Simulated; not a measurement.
## Geometry relaxation of C (part 1 of 2)

System: C (slab, 6 atoms in the cell).
Method: DFT PBE+D3(BJ), scalar-relativistic, plane waves, PAW, no spin polarisation.

The structure derives from an entry of the Crystallography Open Database.

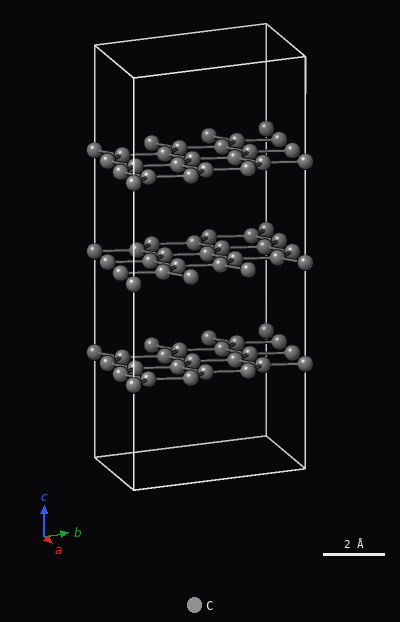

*The structure as given in the input (ball-and-stick view of the 3 × 3 repeat of the cell, with the vacuum cut short, seen slightly off an axis).*

Near neighbours in the crystal (not all of them lie inside the picture): C has 3 C at 1.42 Å.

Summary:

| quantity | value |
| --- | --- |
| outcome | converged |
| electrons treated | 24 |
| free energy | −1506.3879 eV |
| vacuum level above the Fermi level, top face | 4.28 eV |
| vacuum level above the Fermi level, bottom face | 4.28 eV |
| Fermi energy | −4.279 eV |
| gap on the k-point mesh | 0.006 eV |
| final volume | 207.78 Å³ |
| vacuum level above the Fermi level (upper face) | 4.28 eV |
| largest force (length of the vector) at the end | under 0.001 eV/Å |
| hardware | 2 threads of Intel Xeon @ 2.50GHz (Skylake/Cascade Lake), 64 GiB of memory available, shared host |
| wall time | 40 s (CPU time 79 s) |
| peak memory | 0.53 GiB |

Remarks:

Warnings of the run: the exchange-correlation potential is rough where the density is thin.

Input file:
```yaml
crystal:
  lattice:
    - [2.4649634498, 0.0, 0.0]
    - [-1.2324817249, 2.134720967, 0.0]
    - [0.0, 0.0, 39.4810792268]
  atoms:
    - { symbol: C, position: [0.0, 0.0, 0.4146358277] }
    - { symbol: C, position: [0.6666666667, 0.3333333333, 0.4146358237] }
    - { symbol: C, position: [0.0, 0.0, 0.500000002] }
    - { symbol: C, position: [0.3333333333, 0.6666666667, 0.499999998] }
    - { symbol: C, position: [0.0, 0.0, 0.5853641763] }
    - { symbol: C, position: [0.6666666667, 0.3333333333, 0.5853641723] }
  periodic: [true, true, false]
basis:
  ecutwfc: 420
kpoints:
  mp_grid: { grid: [18, 18, 1] }
hamiltonian:
  xc: pbe
  dispersion: d3bj
scf:
  occupations: { method: gaussian, width: 0.1 }
output:
  forces: true
  stress: true
  eigenvalues: true
  write_density: true
  write_potential: true
  elf: true
  volumetric_format: npy
relax:
  adjacent_minimum: "off"
  f_tol: 0.005
  max_steps: 80
  cell: { stress_2d_tol: 0.02 }
```

Run as:
```bash
dft run input.yaml --threads 2 --pin off --max-ram 5120MiB --backend cpu --events-out ev --progress --plain --runs-dir out
```

Output:
```
Engine: dft, x86_64-unknown-linux-gnu
Pseudopotentials: kind: paw
Pseudopotential: C, paw, valence charge 4, recommended cutoff 420 eV (normal), C.paw
Functional definition: PBE
  parameter kappa = 0.804
  parameter beta = 0.06672455060314922
  exchange = pbe_x(kappa = kappa, mu = beta*pi^2/3)
  correlation = pbe_c(beta = beta)
Crystal: 6 atoms, lattice volume = 207.750 Å³
Basis set: ecut = 420 eV, 3917 PW (Γ), exchange–correlation on 36×36×540 points (8 copies of the dense FFT grid, shifted against one another)
Bands: 18, of which v1, the nominal top of the filled ones, is band 12 counted from 1 (11 counted from 0)
Symmetry: 12 space group operations
Space group: P-6m2 (ITA 187), of the structure as read, at distance tolerance 5.9e-5 Å
k-points: 37 of 324 (time reversal used)
Non-local potential: C, projectors of the file, l = 0: 2, l = 1: 2, l = 2: 1
PAW form: soft (Blöchl's): semilocal exchange-correlation on the pseudo side does not see the compensation charge
PAW one-centre angular grid: C, 110 points (default); XC on 64 Gauss nodes
Initial density: superposition of atomic densities (neutral atoms: chi_scale 0, normalization atom), corrected by the library's trained network
Initial wavefunctions: pseudopotential atomic-orbital guess
Functional: x = pbe(κ = 0.804, μ = 0.2195149727645171), c = pbe(β = 0.06672455060314922)
SCF iter   1: F=—  HF=-1506.387438 eV  |F-HF|=—  |Δ(HF+E_count)|=         —  Δρ=1.63e-3  dr2=6.24e-3  ethr=1.77e-3  ⟨swp⟩=12.0  Hψ=5803  notcnv=0
preconditioner: auto → LDOS  [metal: Δε(μ)=0.034 eV  Ē_g=15.041 eV  σ=0.100 eV  W_gap=0.19  n_scr=22 (ndim 8)  ℏωp=12.6 eV  f_vac=0.730  D(μ)=0.27/eV (n_scr^D=6)  β→1.0]
SCF iter   2: F=—  HF=-1506.388277 eV  |F-HF|=—  |Δ(HF+E_count)|=   8.38e-4  Δρ=6.14e-4  dr2=2.22e-3  ethr=2.60e-5  ⟨swp⟩=3.6  Hψ=1984  notcnv=0  defer=40
SCF iter   3: F=—  HF=-1506.387709 eV  |F-HF|=—  |Δ(HF+E_count)|=   5.68e-4  Δρ=2.29e-4  dr2=3.29e-4  ethr=9.24e-6  ⟨swp⟩=2.8  Hψ=1243  notcnv=0  defer=41
SCF iter   4: F=—  HF=-1506.387671 eV  |F-HF|=—  |Δ(HF+E_count)|=   3.80e-5  Δρ=5.09e-5  dr2=6.43e-6  ethr=1.37e-6  ⟨swp⟩=2.9  Hψ=1187  notcnv=0  defer=41
SCF iter   5: F=—  HF=-1506.387740 eV  |F-HF|=—  |Δ(HF+E_count)|=   6.96e-5  Δρ=7.46e-6  dr2=7.85e-8  ethr=2.68e-8  ⟨swp⟩=2.8  Hψ=1283  notcnv=0  defer=42
iter 6 did not close the SCF: its close was put off until two iterations running show no level that it waits for move by more than its bar (scf_convergence_deferred on its scf_iter line)
SCF iter   6: F=-1506.387741 eV  HF=-1506.387740 eV  |F-HF|=2.12e-8  |Δ(HF+E_count)|=   9.88e-8  Δρ=3.54e-6  dr2=2.09e-8  ethr=3.27e-10  ⟨swp⟩=23.1  Hψ=8088  notcnv=0
iter 7 did not close the SCF: its close was put off until two iterations running show no level that it waits for move by more than its bar (scf_convergence_deferred on its scf_iter line)
SCF iter   7: F=-1506.387741 eV  HF=-1506.387741 eV  |F-HF|=2.07e-9  |Δ(HF+E_count)|=   2.84e-8  Δρ=8.30e-7  dr2=9.53e-10  ethr=8.70e-11  ⟨swp⟩=12.1  Hψ=5335  notcnv=0
SCF iter   8: F=-1506.387741 eV  HF=-1506.387741 eV  |F-HF|=1.73e-11  |Δ(HF+E_count)|=   2.36e-9  Δρ=2.19e-7  dr2=8.10e-11  ethr=3.97e-12  ⟨swp⟩=8.8  Hψ=4687  notcnv=0
SCF 1 converged in 8 iterations: F = -1506.387741 eV  dr2 = 8.10e-11
  greatest PAW one-centre occupation: 0.673 electrons in one spin orbital (limit 2), on the C atom at site 2 (counted from 0), in its partial waves of l = 0
relax step   1: F+E_penalty+E_count = -1506.38774052 eV  Δ(F+E_penalty+E_count) = +0.000e0 eV  max|allowed force component| = 1.059e-2 eV/Å  Δτ_max = 0.0000 Å  P = +0.113 N/m  Ω = 207.750 Å³  fix = [c, alpha, beta]  reactions: c +0.000 N/m  (8 SCF iters, dr2 threshold 1.00e-7 eV, accepted)
Crystal: 6 atoms, lattice volume = 207.775 Å³
Initial density: handed on by an earlier stage of this run
Initial wavefunctions: those handed on with the density
iter 1 solved again at ethr=1.88e-4 eV; its pass at ethr=3.10e-3 eV (dr2=4.50e-2 eV) is discarded
SCF iter   1: F=—  HF=-1506.400926 eV  |F-HF|=—  |Δ(HF+E_count)|=         —  Δρ=5.08e-3  dr2=4.46e-2  ethr=1.88e-4  ⟨swp⟩=2.1  Hψ=4941  notcnv=0
preconditioner: auto → LDOS  [metal: Δε(μ)=0.005 eV  Ē_g=14.986 eV  σ=0.100 eV  W_gap=0.03  n_scr=22 (ndim 8)  ℏωp=12.6 eV  f_vac=0.729  D(μ)=0.28/eV (n_scr^D=6)  β→1.0]
SCF iter   2: F=—  HF=-1506.403545 eV  |F-HF|=—  |Δ(HF+E_count)|=   2.62e-3  Δρ=2.82e-3  dr2=5.79e-2  ethr=1.86e-4  ⟨swp⟩=3.5  Hψ=1621  notcnv=0  defer=4
SCF iter   3: F=—  HF=-1506.387981 eV  |F-HF|=—  |Δ(HF+E_count)|=   1.56e-2  Δρ=4.32e-4  dr2=6.86e-4  ethr=1.86e-4  ⟨swp⟩=2.9  Hψ=1370  notcnv=0  defer=7
SCF iter   4: F=—  HF=-1506.387814 eV  |F-HF|=—  |Δ(HF+E_count)|=   1.67e-4  Δρ=1.61e-4  dr2=3.64e-5  ethr=2.86e-6  ⟨swp⟩=2.9  Hψ=1371  notcnv=0  defer=9
SCF iter   5: F=—  HF=-1506.387842 eV  |F-HF|=—  |Δ(HF+E_count)|=   2.83e-5  Δρ=6.69e-5  dr2=7.17e-6  ethr=1.52e-7  ⟨swp⟩=2.7  Hψ=1265  notcnv=0  defer=9
SCF iter   6: F=—  HF=-1506.387818 eV  |F-HF|=—  |Δ(HF+E_count)|=   2.41e-5  Δρ=1.62e-5  dr2=4.10e-7  ethr=2.99e-8  ⟨swp⟩=2.3  Hψ=1119  notcnv=0  defer=9
SCF iter   7: F=—  HF=-1506.387819 eV  |F-HF|=—  |Δ(HF+E_count)|=   4.54e-7  Δρ=2.85e-6  dr2=1.20e-8  ethr=4.76e-11  ⟨swp⟩=19.6  Hψ=7594  notcnv=0
iter 8 did not close the SCF: its close was put off until two iterations running show no level that it waits for move by more than its bar (scf_convergence_deferred on its scf_iter line)
SCF iter   8: F=-1506.387819 eV  HF=-1506.387819 eV  |F-HF|=9.02e-9  |Δ(HF+E_count)|=   6.95e-8  Δρ=5.40e-7  dr2=3.93e-10  ethr=4.76e-11  ⟨swp⟩=13.5  Hψ=5012  notcnv=0
iter 9 did not close the SCF: its close was put off until two iterations running show no level that it waits for move by more than its bar (scf_convergence_deferred on its scf_iter line)
SCF iter   9: F=-1506.387819 eV  HF=-1506.387819 eV  |F-HF|=1.17e-10  |Δ(HF+E_count)|=   9.15e-9  Δρ=8.06e-8  dr2=6.72e-12  ethr=1.64e-12  ⟨swp⟩=8.8  Hψ=4655  notcnv=0
SCF iter  10: F=-1506.387819 eV  HF=-1506.387819 eV  |F-HF|=2.91e-11  |Δ(HF+E_count)|=  9.82e-11  Δρ=1.72e-8  dr2=2.85e-13  ethr=1.00e-12  ⟨swp⟩=7.4  Hψ=3786  notcnv=0
SCF 2 converged in 10 iterations: F = -1506.387819 eV  dr2 = 2.85e-13
relax step   2: F+E_penalty+E_count = -1506.38781865 eV  Δ(F+E_penalty+E_count) = -7.813e-5 eV  max|allowed force component| = 4.542e-3 eV/Å  Δτ_max = 0.0328 Å  P = +0.054 N/m  Ω = 207.775 Å³  energy of the carried Pulay correction = -2.031e-5 eV  fix = [c, alpha, beta]  reactions: c +0.000 N/m  (10 SCF iters, accepted)
Crystal: 6 atoms, lattice volume = 207.784 Å³
iter 1 solved again at ethr=2.10e-5 eV; its pass at ethr=3.10e-3 eV (dr2=5.03e-3 eV) is discarded
SCF iter   1: F=—  HF=-1506.389389 eV  |F-HF|=—  |Δ(HF+E_count)|=         —  Δρ=1.74e-3  dr2=5.20e-3  ethr=2.10e-5  ⟨swp⟩=2.3  Hψ=4312  notcnv=0
preconditioner: auto → LDOS  [metal: Δε(μ)=0.006 eV  Ē_g=15.000 eV  σ=0.100 eV  W_gap=0.03  n_scr=22 (ndim 8)  ℏωp=12.6 eV  f_vac=0.731  D(μ)=0.28/eV (n_scr^D=6)  β→1.0]
SCF iter   2: F=—  HF=-1506.389651 eV  |F-HF|=—  |Δ(HF+E_count)|=   2.62e-4  Δρ=9.62e-4  dr2=7.01e-3  ethr=2.10e-5  ⟨swp⟩=3.1  Hψ=1522  notcnv=0
SCF iter   3: F=—  HF=-1506.387841 eV  |F-HF|=—  |Δ(HF+E_count)|=   1.81e-3  Δρ=1.62e-4  dr2=5.87e-5  ethr=2.10e-5  ⟨swp⟩=2.6  Hψ=1192  notcnv=0
SCF iter   4: F=—  HF=-1506.387878 eV  |F-HF|=—  |Δ(HF+E_count)|=   3.66e-5  Δρ=5.85e-5  dr2=5.67e-6  ethr=2.45e-7  ⟨swp⟩=3.2  Hψ=1450  notcnv=0  defer=1
SCF iter   5: F=—  HF=-1506.387877 eV  |F-HF|=—  |Δ(HF+E_count)|=   6.93e-7  Δρ=1.49e-5  dr2=2.07e-7  ethr=2.36e-8  ⟨swp⟩=2.2  Hψ=1125  notcnv=0  defer=1
SCF iter   6: F=—  HF=-1506.387853 eV  |F-HF|=—  |Δ(HF+E_count)|=   2.40e-5  Δρ=2.01e-6  dr2=1.05e-8  ethr=8.61e-10  ⟨swp⟩=3.2  Hψ=1380  notcnv=0  defer=1
iter 7 did not close the SCF: its close was put off until two iterations running show no level that it waits for move by more than its bar (scf_convergence_deferred on its scf_iter line)
SCF iter   7: F=-1506.387853 eV  HF=-1506.387853 eV  |F-HF|=5.26e-9  |Δ(HF+E_count)|=   5.05e-8  Δρ=6.32e-7  dr2=1.09e-9  ethr=1.09e-11  ⟨swp⟩=18.5  Hψ=6321  notcnv=0
iter 8 did not close the SCF: its close was put off until two iterations running show no level that it waits for move by more than its bar (scf_convergence_deferred on its scf_iter line)
SCF iter   8: F=-1506.387853 eV  HF=-1506.387853 eV  |F-HF|=9.03e-10  |Δ(HF+E_count)|=   4.88e-9  Δρ=1.54e-7  dr2=4.79e-11  ethr=4.54e-12  ⟨swp⟩=8.3  Hψ=4581  notcnv=0
SCF iter   9: F=-1506.387853 eV  HF=-1506.387853 eV  |F-HF|=2.18e-11  |Δ(HF+E_count)|=  9.00e-10  Δρ=1.82e-8  dr2=3.77e-13  ethr=1.00e-12  ⟨swp⟩=7.9  Hψ=4121  notcnv=0
SCF 3 converged in 9 iterations: F = -1506.387853 eV  dr2 = 3.77e-13
relax step   3: F+E_penalty+E_count = -1506.38785283 eV  Δ(F+E_penalty+E_count) = -3.418e-5 eV  max|allowed force component| = 3.032e-4 eV/Å  Δτ_max = 0.0113 Å  P = +0.018 N/m  Ω = 207.784 Å³  energy of the carried Pulay correction = -2.788e-5 eV  fix = [c, alpha, beta]  reactions: c +0.000 N/m  (9 SCF iters, accepted)
Initial wavefunctions: pseudopotential atomic-orbital guess (no wavefunctions were taken with the density)
iter 1 solved again at ethr=4.63e-7 eV; its pass at ethr=3.10e-3 eV (dr2=1.11e-4 eV) is discarded
SCF iter   1: F=—  HF=-1506.387840 eV  |F-HF|=—  |Δ(HF+E_count)|=         —  Δρ=3.20e-6  dr2=1.03e-9  ethr=4.63e-7  ⟨swp⟩=5.3  Hψ=8440  notcnv=0
eigensolver tolerance schedule: the retry pair's looser diagonalisation over-reported the residual by 107568.08 of it (diagonalisation noise at an unbounded share of the residual, at the tolerance the schedule requests for it); recorded, not acted on — ethr = c·dr2/N_el stays at c = 1.0e-1
preconditioner: auto → LDOS  [metal: Δε(μ)=0.006 eV  Ē_g=14.985 eV  σ=0.100 eV  W_gap=0.03  n_scr=22 (ndim 8)  ℏωp=12.6 eV  f_vac=0.731  D(μ)=0.28/eV (n_scr^D=6)  β→1.0]
SCF iter   2: F=—  HF=-1506.387889 eV  |F-HF|=—  |Δ(HF+E_count)|=   4.82e-5  Δρ=8.85e-7  dr2=7.43e-10  ethr=4.31e-12  ⟨swp⟩=6.1  Hψ=2547  notcnv=0
SCF iter   3: F=—  HF=-1506.387888 eV  |F-HF|=—  |Δ(HF+E_count)|=   3.95e-7  Δρ=4.25e-7  dr2=9.47e-11  ethr=3.10e-12  ⟨swp⟩=2.2  Hψ=1123  notcnv=0
SCF iter   4: F=—  HF=-1506.387888 eV  |F-HF|=—  |Δ(HF+E_count)|=   2.46e-7  Δρ=2.15e-7  dr2=5.00e-11  ethr=1.00e-12  ⟨swp⟩=2.8  Hψ=1272  notcnv=0
iter 5 met the thresholds in force, and the SCF goes on: an eigenvalue changes by 3.89 meV, over its tolerance of 1.01 meV (output.eigenvalues, Limitations)
SCF iter   5: F=-1506.387889 eV  HF=-1506.387889 eV  |F-HF|=1.92e-8  |Δ(HF+E_count)|=   1.33e-7  Δρ=2.59e-8  dr2=1.47e-12  ethr=1.00e-12  ⟨swp⟩=13.9  Hψ=5375  notcnv=0
SCF iter   6: F=-1506.387889 eV  HF=-1506.387889 eV  |F-HF|=4.37e-11  |Δ(HF+E_count)|=   1.93e-8  Δρ=1.33e-8  dr2=1.63e-13  ethr=1.00e-12  ⟨swp⟩=8.2  Hψ=3724  notcnv=0
SCF 4 converged in 6 iterations: F = -1506.387889 eV  dr2 = 1.63e-13
relax step   4: F+E_penalty+E_count = -1506.38788859 eV  Δ(F+E_penalty+E_count) = -3.576e-5 eV  max|allowed force component| = 3.031e-4 eV/Å  Δτ_max = 0.0000 Å  P = +0.020 N/m  Ω = 207.784 Å³  fix = [c, alpha, beta]  reactions: c +0.000 N/m  stress off target by 1.95e-2 N/m on what of the cell is left free  SCF on the basis re-selected at this cell (its energy is not comparable with the rows above)  (6 SCF iters)
```

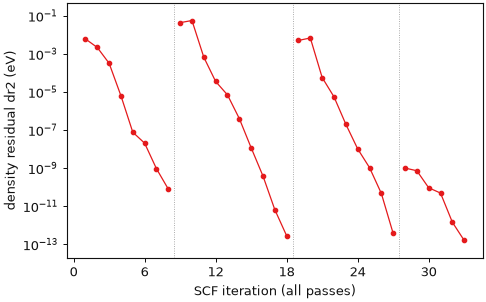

*Convergence of the self-consistent field: density residual dr2 against the SCF iteration. The dotted lines part the SCF passes of the relaxation: geometry steps, rejected trials and re-solves on a re-selected basis.*

The passes take 8, 10, 9 and 6 iterations.

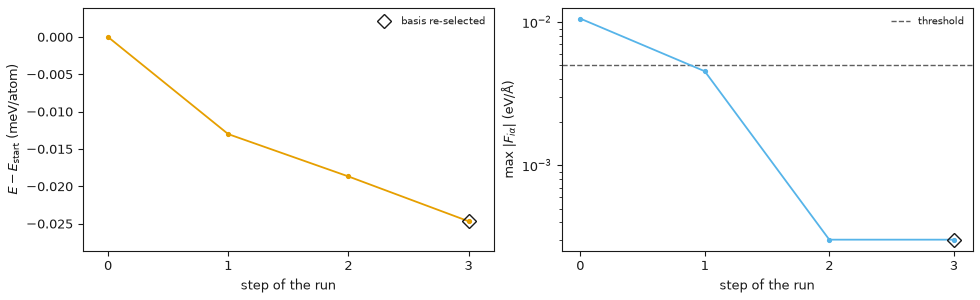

*Progress of the relaxation, step by step (the first geometry is step 0 here and step 1 in the log).*

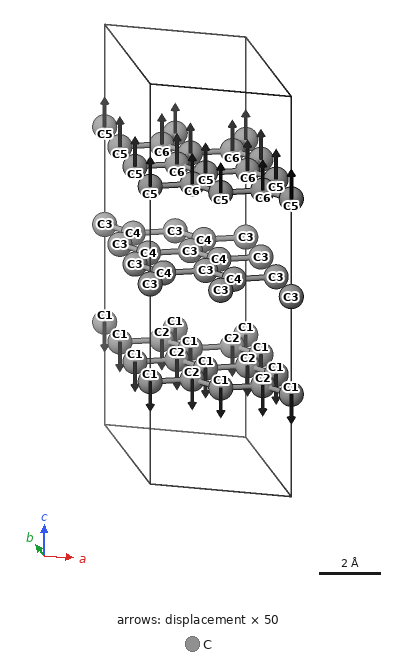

*The starting structure with the displacements as black arrows, magnified 50 times (ball-and-stick view of the 2 × 3 repeat of the cell, with the vacuum cut short, seen slightly off an axis).*

Over 2 geometry steps the energy falls by next to nothing (0.0 meV per atom). The largest force component goes from 0.011 to 0.0003 eV/Å. The largest moves, 0.022 Å, are those of C1, C2, C5 and C6. The cell stays as it was. A last SCF at the same geometry on a re-selected plane-wave basis shifts the energy by next to nothing (0.0 meV per atom). (Atoms are counted from 1 in the order of the input.)
